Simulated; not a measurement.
## Run report: Ga₂O₃, geometry relaxation (part 3 of 3)

Continued. System: Ga₂O₃ (10 atoms in the cell). Method: DFT PBE, scalar-relativistic, plane waves, PAW, no spin polarisation; cutoff 420 eV, 10×10×6 k-mesh, Gaussian smearing of 0.02 eV. The structure derives from a Materials Project entry.

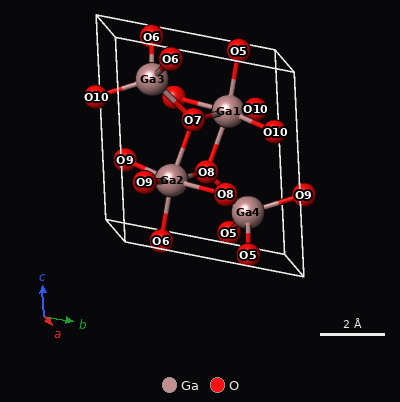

**Figure 1.** The geometry at step 5 of the log (ball-and-stick view of the reduced cell, seen slightly off an axis; bonded neighbours outside the cell are drawn too; atoms are numbered from 1 in the order of the input).

**Trajectory as extended XYZ (Å, eV, eV/Å), 9 frames, from step=1 to step=9**
```
10
Lattice="6.1402 -1.5238 0.0000 6.1402 1.5238 0.0000 -1.3841 0.0000 5.6503" Properties=species:S:1:pos:R:3:forces:R:3 step=1 energy=-18540.04080 pressure_GPa=6.74
Ga    3.2411    0.0000    3.8720    0.0282   0.0000   0.0480
Ga    7.6552    0.0000    1.7783   -0.0282   0.0000  -0.0480
Ga   10.8854    0.0000    1.1595    0.0205   0.0000  -0.0197
Ga    0.0110    0.0000    4.4908   -0.0205   0.0000   0.0197
O     5.1547    0.0000    4.2001   -0.0046   0.0000  -0.0225
O     5.7416    0.0000    1.4502    0.0046   0.0000   0.0225
O     9.5468    0.0000    2.4679    0.0118   0.0000   0.0163
O     1.3495    0.0000    3.1824   -0.0118   0.0000  -0.0163
O     1.8691    0.0000    0.6168    0.1520   0.0000   0.0145
O     9.0272    0.0000    5.0336   -0.1520   0.0000  -0.0145
10
Lattice="6.1856 -1.5338 0.0007 6.1856 1.5338 0.0007 -1.3938 0.0000 5.6904" Properties=species:S:1:pos:R:3:forces:R:3 step=2 energy=-18540.09213 pressure_GPa=2.63
Ga    3.2719    0.0000    3.8997   -0.0064   0.0000   0.0300
Ga    7.7055    0.0000    1.7920    0.0064   0.0000  -0.0300
Ga   10.9658    0.0000    1.1673    0.0324   0.0000  -0.0014
Ga    0.0117    0.0000    4.5245   -0.0324   0.0000   0.0014
O     5.1989    0.0000    4.2322    0.0106   0.0000  -0.0310
O     5.7786    0.0000    1.4595   -0.0106   0.0000   0.0310
O     9.6148    0.0000    2.4807    0.0106   0.0000   0.0226
O     1.3627    0.0000    3.2110   -0.0106   0.0000  -0.0226
O     1.8706    0.0000    0.6228    0.0898   0.0000   0.0387
O     9.1068    0.0000    5.0689   -0.0898   0.0000  -0.0387
10
Lattice="6.2160 -1.5418 0.0014 6.2160 1.5418 0.0014 -1.3999 0.0000 5.7060" Properties=species:S:1:pos:R:3:forces:R:3 step=3 energy=-18540.09796 pressure_GPa=0.14
Ga    3.2888    0.0000    3.9123   -0.0178   0.0000   0.0133
Ga    7.7433    0.0000    1.7966    0.0178   0.0000  -0.0133
Ga   11.0234    0.0000    1.1727    0.0233   0.0000   0.0031
Ga    0.0087    0.0000    4.5362   -0.0233   0.0000  -0.0031
O     5.2268    0.0000    4.2413    0.0183   0.0000   0.0111
O     5.8053    0.0000    1.4676   -0.0183   0.0000  -0.0111
O     9.6628    0.0000    2.4880   -0.0058   0.0000   0.0060
O     1.3693    0.0000    3.2209    0.0058   0.0000  -0.0060
O     1.8790    0.0000    0.6256    0.0126   0.0000   0.0077
O     9.1531    0.0000    5.0833   -0.0126   0.0000  -0.0077
10
Lattice="6.2175 -1.5413 0.0052 6.2175 1.5413 0.0052 -1.3968 0.0000 5.7093" Properties=species:S:1:pos:R:3:forces:R:3 step=4 energy=-18540.09783 pressure_GPa=-0.02
Ga    3.2902    0.0000    3.9187   -0.0160   0.0000   0.0011
Ga    7.7481    0.0000    1.8009    0.0160   0.0000  -0.0011
Ga   11.0278    0.0000    1.1797    0.0107   0.0000   0.0076
Ga    0.0105    0.0000    4.5399   -0.0107   0.0000  -0.0076
O     5.2294    0.0000    4.2501    0.0119   0.0000  -0.0001
O     5.8089    0.0000    1.4695   -0.0119   0.0000   0.0001
O     9.6669    0.0000    2.4964    0.0002   0.0000   0.0034
O     1.3713    0.0000    3.2233   -0.0002   0.0000  -0.0034
O     1.8826    0.0000    0.6256    0.0032   0.0000   0.0135
O     9.1556    0.0000    5.0940   -0.0032   0.0000  -0.0135
10
Lattice="6.2208 -1.5412 0.0059 6.2208 1.5412 0.0059 -1.3969 0.0000 5.7063" Properties=species:S:1:pos:R:3:forces:R:3 step=5 energy=-18540.09794 pressure_GPa=0.00
Ga    3.2895    0.0000    3.9181    0.0091   0.0000   0.0001
Ga    7.7552    0.0000    1.8000   -0.0091   0.0000  -0.0001
Ga   11.0356    0.0000    1.1817    0.0052   0.0000   0.0036
Ga    0.0091    0.0000    4.5363   -0.0052   0.0000  -0.0036
O     5.2315    0.0000    4.2480   -0.0015   0.0000   0.0005
O     5.8132    0.0000    1.4700    0.0015   0.0000  -0.0005
O     9.6724    0.0000    2.4962    0.0000   0.0000   0.0025
O     1.3724    0.0000    3.2218    0.0000   0.0000  -0.0025
O     1.8841    0.0000    0.6249    0.0016   0.0000   0.0013
O     9.1606    0.0000    5.0931   -0.0016   0.0000  -0.0013
10
Lattice="6.2212 -1.5410 0.0060 6.2212 1.5410 0.0060 -1.3969 0.0000 5.7063" Properties=species:S:1:pos:R:3:forces:R:3 step=6 energy=-18540.09795 pressure_GPa=0.00
Ga    3.2906    0.0000    3.9178   -0.0011   0.0000   0.0012
Ga    7.7549    0.0000    1.8004    0.0011   0.0000  -0.0012
Ga   11.0363    0.0000    1.1819   -0.0016   0.0000  -0.0009
Ga    0.0092    0.0000    4.5364    0.0016   0.0000   0.0009
O     5.2320    0.0000    4.2483   -0.0004   0.0000  -0.0005
O     5.8135    0.0000    1.4700    0.0004   0.0000   0.0005
O     9.6732    0.0000    2.4967    0.0003   0.0000  -0.0007
O     1.3723    0.0000    3.2216   -0.0003   0.0000   0.0007
O     1.8843    0.0000    0.6251   -0.0006   0.0000  -0.0006
O     9.1612    0.0000    5.0932    0.0006   0.0000   0.0006
10
Lattice="6.2212 -1.5410 0.0060 6.2212 1.5410 0.0060 -1.3969 0.0000 5.7063" Properties=species:S:1:pos:R:3:forces:R:3 step=7 energy=-18540.11886 pressure_GPa=0.30
Ga    3.2906    0.0000    3.9178   -0.0014   0.0000  -0.0002
Ga    7.7549    0.0000    1.8004    0.0014   0.0000   0.0002
Ga   11.0363    0.0000    1.1819   -0.0018   0.0000  -0.0013
Ga    0.0092    0.0000    4.5364    0.0018   0.0000   0.0013
O     5.2320    0.0000    4.2483   -0.0009   0.0000  -0.0007
O     5.8135    0.0000    1.4700    0.0009   0.0000   0.0007
O     9.6732    0.0000    2.4967   -0.0014   0.0000   0.0007
O     1.3723    0.0000    3.2216    0.0014   0.0000  -0.0007
O     1.8843    0.0000    0.6251   -0.0002   0.0000  -0.0003
O     9.1612    0.0000    5.0932    0.0002   0.0000   0.0003
10
Lattice="6.2271 -1.5416 0.0062 6.2271 1.5416 0.0062 -1.3980 0.0000 5.7089" Properties=species:S:1:pos:R:3:forces:R:3 step=8 energy=-18540.11813 pressure_GPa=0.01
Ga    3.2943    0.0000    3.9196    0.0008   0.0000   0.0011
Ga    7.7619    0.0000    1.8018   -0.0008   0.0000  -0.0011
Ga   11.0473    0.0000    1.1832    0.0015   0.0000   0.0001
Ga    0.0089    0.0000    4.5382   -0.0015   0.0000  -0.0001
O     5.2375    0.0000    4.2498    0.0008   0.0000   0.0001
O     5.8187    0.0000    1.4716   -0.0008   0.0000  -0.0001
O     9.6819    0.0000    2.4975   -0.0004   0.0000  -0.0006
O     1.3743    0.0000    3.2239    0.0004   0.0000   0.0006
O     1.8837    0.0000    0.6255    0.0002   0.0000   0.0000
O     9.1725    0.0000    5.0959   -0.0002   0.0000   0.0000
10
Lattice="6.2271 -1.5416 0.0062 6.2271 1.5416 0.0062 -1.3980 0.0000 5.7089" Properties=species:S:1:pos:R:3:forces:R:3 step=9 energy=-18540.11913 pressure_GPa=0.02
Ga    3.2943    0.0000    3.9196    0.0008   0.0000   0.0010
Ga    7.7619    0.0000    1.8018   -0.0008   0.0000  -0.0010
Ga   11.0473    0.0000    1.1832    0.0016   0.0000   0.0002
Ga    0.0089    0.0000    4.5382   -0.0016   0.0000  -0.0002
O     5.2375    0.0000    4.2498    0.0008   0.0000   0.0001
O     5.8187    0.0000    1.4716   -0.0008   0.0000  -0.0001
O     9.6819    0.0000    2.4975   -0.0004   0.0000  -0.0005
O     1.3743    0.0000    3.2239    0.0004   0.0000   0.0005
O     1.8837    0.0000    0.6255    0.0003   0.0000   0.0001
O     9.1725    0.0000    5.0959   -0.0003   0.0000  -0.0001
```

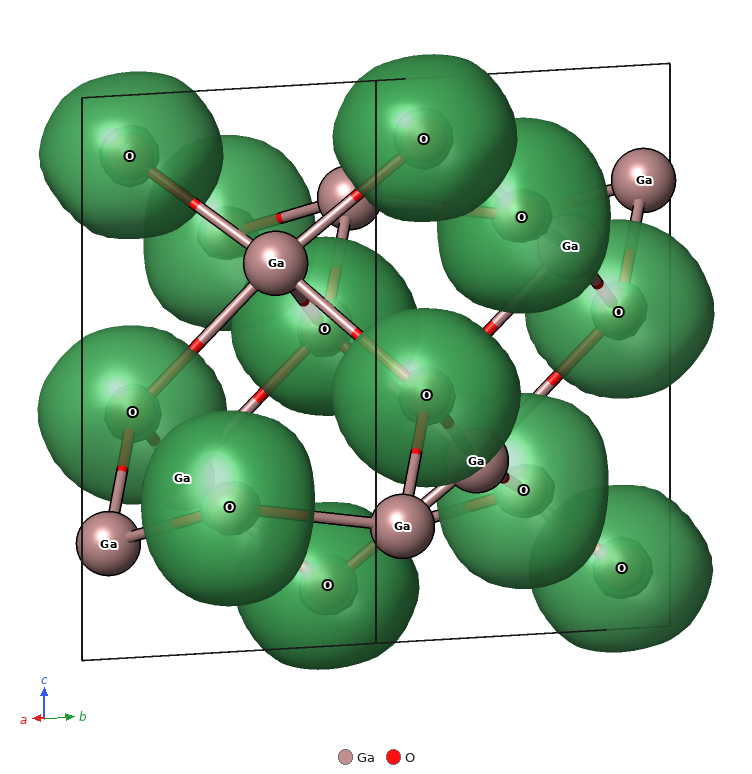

**Figure 2.** Isosurface of the electron localisation function at 0.6 (green), seen along [110]. Only the valence region is drawn (cores and ρ < 0.01 e/Å³ removed). Sticks mark near contacts. The outline is the cell set on symmetry axes. Values along some short contacts: Ga–O (1.86 Å): the ELF is about 0.40 at the midpoint. Ga–O (1.97 Å): the ELF is about 0.35 at the midpoint. In a PAW calculation such maps are meaningful between the atoms, not at the nuclei.

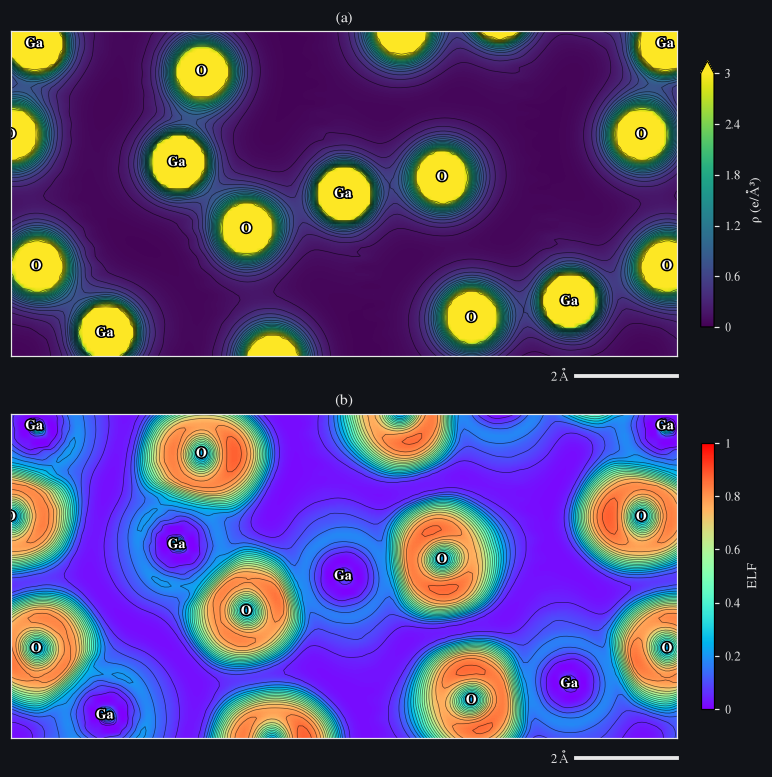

**Figure 3.** (a) valence pseudo-density; (b) ELF on the (010) plane of the conventional cell. Atoms in the plane: Ga and O. Ga–O (1.86 Å): the density is about 0.81 e/Å³ at the midpoint; the ELF is about 0.40 at the midpoint. Ga–O (1.97 Å): ρ at the midpoint is about 0.62 e/Å³; the ELF is about 0.30 at the midpoint. Ga–O (2.04 Å): the density is about 0.54 e/Å³ at the midpoint; the ELF is about 0.30 at the midpoint. Away from the nuclei the density in this plane falls to 0.02 e/Å³ at its lowest.

This output came from the following input.

**Input file**
```yaml
crystal:
  lattice:
    - [6.14023671, -1.52378368, 0.0]
    - [6.14023671, 1.52378368, 0.0]
    - [-1.38413089, 0.0, 5.65034886]
  atoms:
    - { symbol: Ga, position: [0.3411617, 0.3411617, 0.68526966] }
    - { symbol: Ga, position: [0.6588383, 0.6588383, 0.31473034] }
    - { symbol: Ga, position: [0.9095256, 0.9095256, 0.205214] }
    - { symbol: Ga, position: [0.0904744, 0.0904744, 0.794786] }
    - { symbol: O, position: [0.50353087, 0.50353087, 0.74333591] }
    - { symbol: O, position: [0.49646913, 0.49646913, 0.25666409] }
    - { symbol: O, position: [0.82662894, 0.82662894, 0.43676984] }
    - { symbol: O, position: [0.17337106, 0.17337106, 0.56323016] }
    - { symbol: O, position: [0.16450498, 0.16450498, 0.10915408] }
    - { symbol: O, position: [0.83549502, 0.83549502, 0.89084592] }
basis:
  ecutwfc: 420
kpoints:
  mp_grid: { grid: [10, 10, 6] }
hamiltonian:
  xc: pbe
scf:
  occupations: { method: gaussian, width: 0.02 }
output:
  forces: true
  stress: true
  eigenvalues: true
  write_density: true
  write_potential: true
  elf: true
  volumetric_format: npy
relax:
  adjacent_minimum: "off"
  f_tol: 0.005
  max_steps: 80
  cell: { stress_tol: 0.05 }
```

Launch command:
```bash
dft run input.yaml --threads 8 --pin off --max-ram 20480MiB --backend cpu --events-out ev --progress --plain --runs-dir out
```

**Key numbers**

```json
{"quantity": "outcome", "value": "converged"}
{"quantity": "space group (tolerance 0.01 Å)", "value": "C2/m (12)"}
{"quantity": "electrons treated", "value": "88"}
{"quantity": "free energy", "value": "−18540.1191 eV"}
{"quantity": "Fermi energy", "value": "8.565 eV"}
{"quantity": "gap on the k-point mesh", "value": "2.01 eV"}
{"quantity": "pressure", "value": "0.02 GPa"}
{"quantity": "final volume", "value": "109.64 Å³"}
{"quantity": "largest force (length of the vector) at the end", "value": "0.002 eV/Å"}
{"quantity": "final cell", "value": "a = 6.415 Å, b = 6.415 Å, c = 5.878 Å, α = 103.29°, β = 103.29°, γ = 27.81°"}
{"quantity": "hardware", "value": "8 threads of Intel Xeon (Granite Rapids), 64 GiB of memory available, shared host"}
{"quantity": "wall time", "value": "35 s (CPU time 4.4 min)"}
{"quantity": "peak memory", "value": "1.2 GiB"}
```
